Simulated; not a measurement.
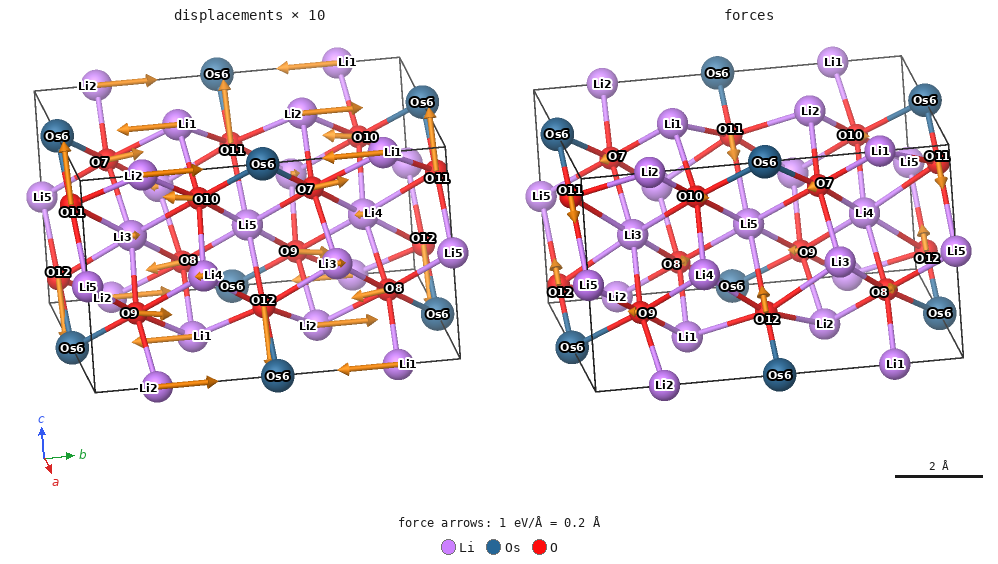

Left: crystalline Li$_{5}$OsO$_{6}$ (set up in C2/m) in its unrelaxed database cell, with orange arrows for the displacements applied to it (without the part that the change of the cell carries along). Right: the displaced structure with the computed forces. Besides, the cell is strained by +4.8 % along [2 0 1], +0.7 % along b, +0.4 % along [−1 0 3] (volume +5.9 %). The picture is a ball-and-stick view of the conventional cell (2 times the calculation's cell), seen from a free direction. Lengths and directions refer to the drawn axes.

Method: DFT PBE, scalar-relativistic, plane waves, PAW. (plane-wave cutoff 420 eV; k-point mesh 8 × 8 × 8; occupations gaussian; smearing width 0.1 eV; collinear spin)

> Where do the forces point?

Atoms are displaced by up to 0.15 Å (root mean square over those that move 0.11 Å) relative to the cell: Li1 0.15 Å along −b, O11 0.15 Å along [−1 0 3]. No relaxation follows. Near-neighbour distances before and after: Li–O 2.208 → 2.372 Å, Li–O 2.071 → 2.065 to 2.208 Å, Li–O 2.035 → 1.906 to 2.158 Å, O–Os 1.862 → 1.741 Å. The space group stays C2/m (No. 12). The energy rises by 68.6 meV per atom. The pressure goes from 3.7 to 2.6 GPa. The principal stresses (compression positive) are 16.9 GPa along [1 0 −2], −2.5 GPa along b, −6.7 GPa roughly along [1 0 1]. The largest forces, 3.4 eV/Å, act on O11 and O12; on O11 it points along [2 0 −3]. The forces mostly point back along the displacements (cosine −0.80). The absolute magnetisation per cell goes from 1.02 to 1.09 μB (net moment 0.99 and 1.00 μB).

Time and hardware: of two timed runs behind this (PBE single point; inputs of 12 atoms), the shorter took 60 s of wall time and the longer 61 s, on 2 threads of Arm Neoverse V2. Launch command: `dft run input.yaml --threads 2 --pin off --max-ram 3584MiB --backend cpu --events-out ev --progress --plain --runs-dir out`. The hosts were shared, so the times are rough. The program was a development build.
